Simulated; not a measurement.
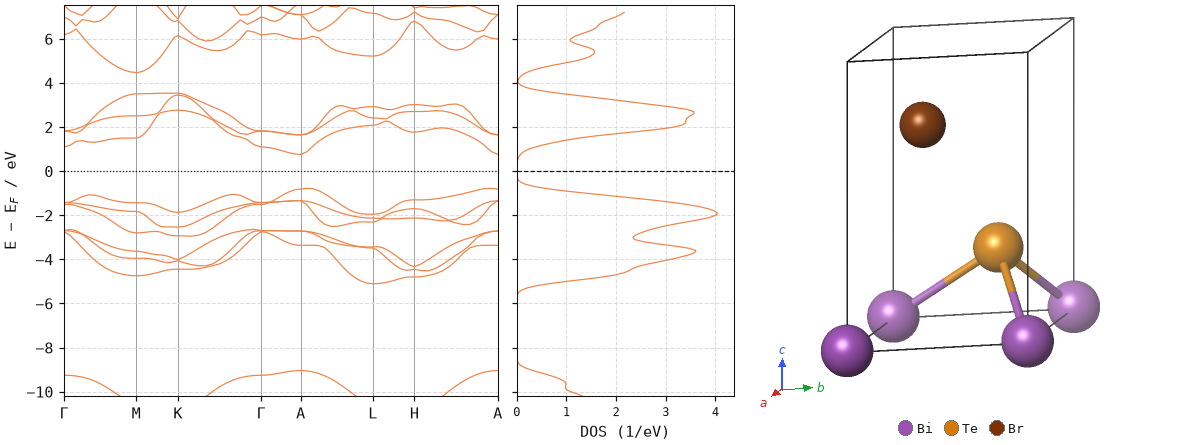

Band structure and density of states, beside the structure. Energies are counted from the Fermi level. The path runs straight from each named point to the next. The DOS curve is built from the levels of the k mesh with Gaussians 0.55 eV wide, which also blur the band edges; ripples of that width can come from the mesh.

Input of the run:

```yaml
crystal:
  lattice:
    - [4.3096251506, 0.0, 0.0]
    - [-2.1548125753, 3.7322448612, 0.0]
    - [0.0, 0.0, 6.80777322]
  atoms:
    - { symbol: Bi, position: [0.0, 0.0, 0.00614795] }
    - { symbol: Te, position: [0.3333333333, 0.6666666667, 0.26093199] }
    - { symbol: Br, position: [0.6666666667, 0.3333333333, 0.73292006] }
kpoints:
  mp_grid: { grid: [7, 7, 4] }
  band_path:
    path:
      - [0.0, 0.0, 0.0]
      - [0.5, 0.0, 0.0]
      - [0.3333333333, 0.3333333333, 0.0]
      - [0.0, 0.0, 0.0]
      - [0.0, 0.0, 0.5]
      - [0.5, 0.0, 0.5]
      - [0.3333333333, 0.3333333333, 0.5]
      - [0.0, 0.0, 0.5]
    npoints: 12
scf:
  occupations: { method: fermi_dirac, width: 0.05 }
hamiltonian:
  xc: r2scan
  pseudopotentials: { kind: all_electron, lapw: { basis_error: 0.002 } }
output:
  forces: true
  stress: true
  eigenvalues: true
```

System: BiTeBr, space group P3m1, 3 atoms in the cell.

Level of theory: r2SCAN, all-electron LAPW, no spin polarisation, no spin-orbit coupling, 7×7×4 k mesh, Fermi-Dirac smearing of 0.05 eV.

Read off the fundamental gap and say whether it is direct.

The bands leave a gap. The gap along this path is 1.54 eV, from the valence-band top between H and A to the conduction-band bottom at A; the smallest direct gap, at A, is only slightly larger at 1.57 eV. At A the top valence band lies only 0.04 eV lower.

What are the direct gaps at M, K and Γ?

The direct gaps are 2.94 eV at M, 4.63 eV at K and 2.52 eV at Γ.

How much do the top valence band and the lowest conduction band disperse along the path?

The top valence band spans 1.2 eV and the lowest conduction band 2.0 eV.

Spin-orbit coupling is left out, which matters for Bi, Te and Br. The cell is a database's computed one.

Run time: the r2SCAN band structure behind this (3 atoms in its input) took 32 s (wall time) on 2 threads of Arm Neoverse V2, with a peak memory of 0.5 GiB. Command: `dft run input.yaml --threads 2 --pin off --max-ram 8192MiB --backend cpu --events-out ev --progress --plain --runs-dir out`. The host was shared, and the program was a development build.
